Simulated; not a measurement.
# Na3Sb: a trial structure relaxed

Where does Na3Sb go from the start given, structure reported for this formula (P6_3/mmc, No. 194)?

Computed with an electronic-structure code (DFT PBE, scalar-relativistic, plane waves, PAW, unless a step's input says otherwise).

### 1 The system as given

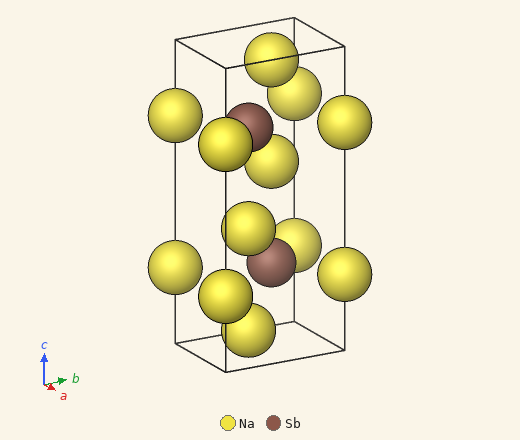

Start, viewed slightly off an axis; sodium yellow, antimony brown. Atoms on the faces are drawn again on the opposite ones.

Coordinates:

```xyz
8
Lattice="5.3550 0.0000 0.0000 -2.6775 4.6376 0.0000 0.0000 0.0000 9.4960" Properties=species:S:1:pos:R:3 pbc="T T T"
Na    0.0000    0.0000    2.3740
Na    0.0000    0.0000    7.1220
Na    0.0000    3.0917    5.5362
Na    2.6775    1.5459    0.7882
Na    0.0000    3.0917    8.7078
Na    2.6775    1.5459    3.9598
Sb    0.0000    3.0917    2.3740
Sb    2.6775    1.5459    7.1220
```

### 2 A first look at the start

Input file input.yaml:

```yaml
crystal:
  lattice:
    - [5.3550017159, 0.0, 0.0]
    - [-2.677500858, 4.6375675233, 0.0]
    - [0.0, 0.0, 9.496]
  atoms:
    - { symbol: Na, position: [0.0, 0.0, 0.25] }
    - { symbol: Na, position: [0.0, 0.0, 0.75] }
    - { symbol: Na, position: [0.3333333333, 0.6666666667, 0.583] }
    - { symbol: Na, position: [0.6666666667, 0.3333333333, 0.083] }
    - { symbol: Na, position: [0.3333333333, 0.6666666667, 0.917] }
    - { symbol: Na, position: [0.6666666667, 0.3333333333, 0.417] }
    - { symbol: Sb, position: [0.3333333333, 0.6666666667, 0.25] }
    - { symbol: Sb, position: [0.6666666667, 0.3333333333, 0.75] }
basis:
  ecutwfc: 420
kpoints:
  mp_grid: { grid: [6, 6, 2] }
hamiltonian:
  xc: pbe
scf:
  occupations: { method: gaussian, width: 0.1 }
  lower_state_search: "off"
output:
  forces: true
  stress: true
  eigenvalues: true
```

Launch:

```bash
> dft run input.yaml --threads 1 --pin off --max-ram 2560MiB --backend cpu --events-out ev --progress --plain --runs-dir out
```

Output, cut to the lines that bear on the results:

```text
Warning: RAYON_NUM_THREADS=1 ignored (pool sized by the plan → 1); use --threads N
[...]
Pseudopotentials: kind: paw
Pseudopotential: Na, paw, valence charge 9, recommended cutoff 420 eV (normal), Na.paw
Pseudopotential: Sb, paw, valence charge 15, recommended cutoff 420 eV (normal), Sb.paw
Functional definition: PBE
[...]
Crystal: 8 atoms, lattice volume = 235.825 Å³
Basis set: ecut = 420 eV, 4585 PW (Γ), exchange–correlation on 72×72×128 points (8 copies of the dense FFT grid, shifted against one another)
Bands: 51, of which v1, the nominal top of the filled ones, is band 42 counted from 1 (41 counted from 0)
Symmetry: 24 space group operations
Space group: P63/mmc (ITA 194), of the structure as read, at distance tolerance 6.2e-5 Å
k-points: 14 of 72
[...]
SCF iter   1: F=—  HF=-21891.028666 eV  |F-HF|=—  |Δ(HF+E_count)|=         —  Δρ=1.15e-3  dr2=8.03e-3  ethr=1.77e-3  ⟨swp⟩=8.9  Hψ=2864  notcnv=0  defer=1
[...]
SCF iter   8: F=-21891.021640 eV  HF=-21891.021640 eV  |F-HF|=5.28e-8  |Δ(HF+E_count)|=   2.28e-7  Δρ=4.67e-6  dr2=5.29e-8  ethr=1.19e-10  ⟨swp⟩=5.8  Hψ=2926  notcnv=0
[...]
SCF converged after 8 iterations
Free energy (F): -21891.021640 eV
[...]
E sigma→0 (E₀):  -21891.021628 eV
Entropy (-TS):   -0.000024 eV (-0.003 meV/atom)
Fermi energy:    3.886567 eV
[...]
--- Forces (eV/Å), atoms counted from 1 ---
  atom   1  Na     0.00000000     0.00000000    -0.00000000
  atom   2  Na    -0.00000000    -0.00000000     0.00000000
  atom   3  Na     0.00000000     0.00000000    -0.01374771
  atom   4  Na    -0.00000000    -0.00000000    -0.01374771
  atom   5  Na     0.00000000     0.00000000     0.01374771
  atom   6  Na    -0.00000000    -0.00000000     0.01374771
  atom   7  Sb     0.00000000    -0.00000000     0.00000000
  atom   8  Sb    -0.00000000     0.00000000    -0.00000000
[...]
--- Stress (GPa, compression-positive) ---
        0.181695       0.000000       0.000000
        0.000000       0.181695       0.000000
        0.000000       0.000000       0.283535
  P = ⅓ Tr σ = 0.2156 GPa (2.156 kbar)
--- Band table (eV; the first three rows and the last of 14) ---
[...]
```

It took 4.2 s on 1 thread of Intel Xeon 6975P-C (Granite Rapids), shared host; peak memory 0.52 GiB.

The probe gives pressure 0.2 GPa, largest force 0.01 eV/Å, gap on this mesh 0.43 eV. By this gap the next run takes a mesh of 12×12×4 and a smearing of 0.02 eV.

### 3 Full relaxation

Edit input.yaml of step 2 so:

```diff
@@ -17,3 +17,3 @@
 kpoints:
-  mp_grid: { grid: [6, 6, 2] }
+  mp_grid: { grid: [12, 12, 4] }
 hamiltonian:
@@ -21,4 +21,3 @@
 scf:
-  occupations: { method: gaussian, width: 0.1 }
-  lower_state_search: "off"
+  occupations: { method: gaussian, width: 0.02 }
 output:
@@ -27 +26,6 @@
   eigenvalues: true
+relax:
+  adjacent_minimum: "off"
+  f_tol: 0.01
+  max_steps: 80
+  cell: { stress_tol: 0.05 }
```

Launch:

```bash
> dft run input.yaml --threads 1 --pin off --max-ram 2560MiB --backend cpu --events-out ev --progress --plain --runs-dir out
```

Output, cut to the lines that bear on the results:

```text
Warning: RAYON_NUM_THREADS=1 ignored (pool sized by the plan → 1); use --threads N
[...]
Pseudopotentials: kind: paw
Pseudopotential: Na, paw, valence charge 9, recommended cutoff 420 eV (normal), Na.paw
Pseudopotential: Sb, paw, valence charge 15, recommended cutoff 420 eV (normal), Sb.paw
Functional definition: PBE
[...]
Crystal: 8 atoms, lattice volume = 235.825 Å³
Basis set: ecut = 420 eV, 4585 PW (Γ), exchange–correlation on 72×72×128 points (8 copies of the dense FFT grid, shifted against one another)
Bands: 51, of which v1, the nominal top of the filled ones, is band 42 counted from 1 (41 counted from 0)
Symmetry: 24 space group operations
Space group: P63/mmc (ITA 194), of the structure as read, at distance tolerance 6.2e-5 Å
k-points: 57 of 576
[...]
SCF iter   1: F=—  HF=-21891.035363 eV  |F-HF|=—  |Δ(HF+E_count)|=         —  Δρ=1.22e-3  dr2=9.34e-3  ethr=1.77e-3  ⟨swp⟩=8.1  Hψ=11697  notcnv=0  defer=4
[...]
  cell:  # Å, volume = 238.5274 Å³
    - [5.369492935138685, 2.8945652065741712e-11, -2.225744528748312e-34]
    - [-2.68474646759441, 4.650117287256697, -6.838276865388476e-34]
    - [-8.880530786548415e-34, -1.5787610287197183e-33, 9.553027541279207]
  atoms:
    - { symbol: Na, position: [2.1442985279418006e-33, 7.700146870604229e-34, 0.25000000000000006] }
    - { symbol: Na, position: [-2.65849781129122e-33, -6.834961828916298e-34, 0.7500000000000001] }
    - { symbol: Na, position: [0.33333333333333337, 0.6666666666666667, 0.5823882719447581] }
    - { symbol: Na, position: [0.6666666666666666, 0.33333333333333337, 0.08238827194475803] }
    - { symbol: Na, position: [0.33333333333333337, 0.6666666666666667, 0.9176117280552424] }
    - { symbol: Na, position: [0.6666666666666666, 0.33333333333333337, 0.41761172805524205] }
    - { symbol: Sb, position: [0.33333333333333337, 0.6666666666666667, 0.25000000000000006] }
    - { symbol: Sb, position: [0.6666666666666666, 0.33333333333333337, 0.7500000000000001] }
```

Wall time 69 s (1 thread of Intel Xeon 6975P-C (Granite Rapids), shared host); peak memory 0.8 GiB.

The steps of the relaxation:

| step | energy from step 1 (eV/cell) | largest force component (eV/Å) | pressure (GPa) | volume (Å³) |
| --- | --- | --- | --- | --- |
| 1 | 0.0000 | 0.0129 | 0.22 | 235.83 |
| 2 | -0.0016 | 0.0102 | 0.10 | 237.33 |
| 3 | -0.0021 | 0.0011 | 0.00 | 238.53 |
| 4 | -0.0022 | 0.0011 | 0.00 | 238.53 |

Step 1 is the start. Step 4 repeats the geometry before it on a plane-wave basis chosen anew for that cell, so its energy need not be comparable with the rows above.

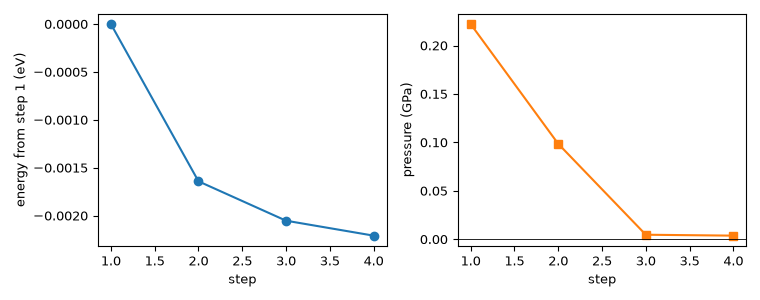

Energy and pressure along the relaxation.

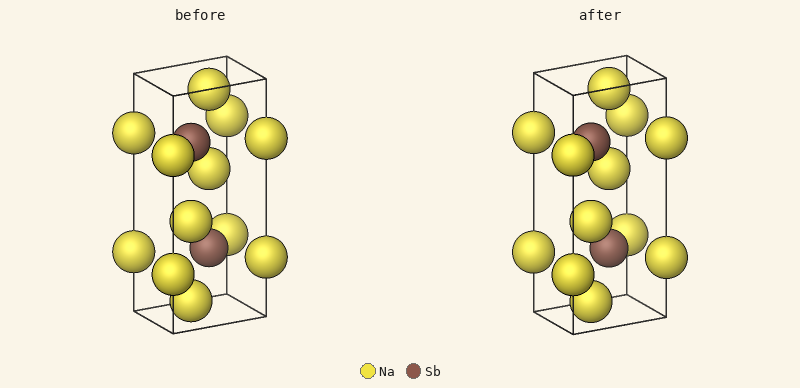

Before and after, at one scale. The change is too small to see at this scale.

|  | before | after | change |
| --- | --- | --- | --- |
| a (Å) | 5.355 | 5.369 | +0.3 % |
| b (Å) | 5.355 | 5.369 | +0.3 % |
| c (Å) | 9.496 | 9.553 | +0.6 % |
| volume (Å³/atom) | 29.48 | 29.82 | +1.1 % |
| shortest distance (Å) | 3.092 | 3.100 | +0.3 % |
| space group (0.01 Å) | P6_3/mmc | P6_3/mmc | same |

The run keeps the 24 symmetry operations of the start, so it could not have lowered the symmetry.

### 4 Results

Formation energies count from the elements, computed with the same settings in runs not shown here.

```
                          quantity                                                                       value
                              cell  a = 5.369 Å, b = 5.369 Å, c = 9.553 Å, α = 90.00°, β = 90.00°, γ = 120.00°
                       space group                                                          P6_3/mmc (No. 194)
                            volume                                                               29.82 Å³/atom
                   gap on the mesh                                                                     0.39 eV
formation energy from the elements                                                              -0.445 eV/atom
```

In words: The space group stayed P6_3/mmc, and from the first guess the volume went from 29.48 to 29.82 Å³/atom. With -0.45 eV/atom it lies under the elements, which doesn't yet make it stable against other compounds of them. Spin-orbit coupling is left out, which matters for the bands of Sb.
